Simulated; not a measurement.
Co (Fm-3m, No. 225): a calculation's starting geometry.

```
CELL_PARAMETERS angstrom
3.59790 0.00000 0.00000
0.00000 3.59790 0.00000
0.00000 0.00000 3.59790
ATOMIC_POSITIONS crystal
Co 0.00000 0.00000 0.00000
Co 0.00000 0.50000 0.50000
Co 0.50000 0.00000 0.50000
Co 0.50000 0.50000 0.00000
```

**What will a HAADF-like image along [001] show? Simulation: incoherent imaging, intensity Z^1.8 per atom, probe width 0.92 Å, thin sample. The display is stretched by a gamma of 0.8; percentages refer to the linear signal. Shot noise and a slight drift were added.**

The columns repeat on a square net with a repeat of 1.80 Å (plane group p4mm). All columns are alike (Co). The shortest distance between visible columns is 1.80 Å in projection. Along the beam the structure repeats every 3.60 Å.

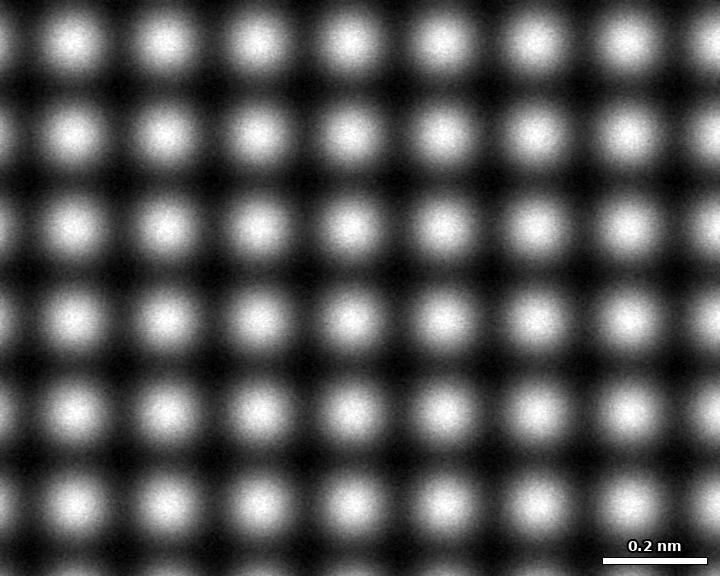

The simulated image.

Timing: the run behind this (2 atoms in its input) took 5.5 s of wall time on 2 threads (processor not recorded). The program was a development build.
